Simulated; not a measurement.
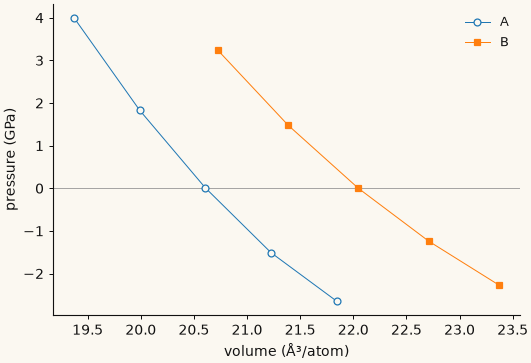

The plot gives the computed pressure against volume, with one curve for each functional, for Ga₃Sb (space group I4/mmm). The labels are replaced by letters. In alphabetical order the cases are: PBE; PBEsol.

Computed with an electronic-structure code: third-order Birch-Murnaghan fit to density functional energies at scaled volumes of the given relaxed cell, shape and atoms relaxed at each volume (as far as symmetry leaves them free); energies count from the fitted minimum; plane waves with PAW datasets, Γ-centred k mesh. All runs: no spin polarisation.

wave cutoff 420 eV; k mesh 14×14×14; occupations Gaussian; smearing width 0.1 eV.

Question: Which letter stands for which functional?

Answer: A: PBEsol; B: PBE.

Note: pressure derivative unusual (PBEsol).

Run times: 10 of the runs behind this (inputs of 4 atoms) took 33 s to 3.5 min of wall time each (median 36 s), on one thread of AMD EPYC 9R45 (Zen 5) or Intel Xeon 6975P-C (Granite Rapids). The hosts were shared with other jobs. The program was a development build.
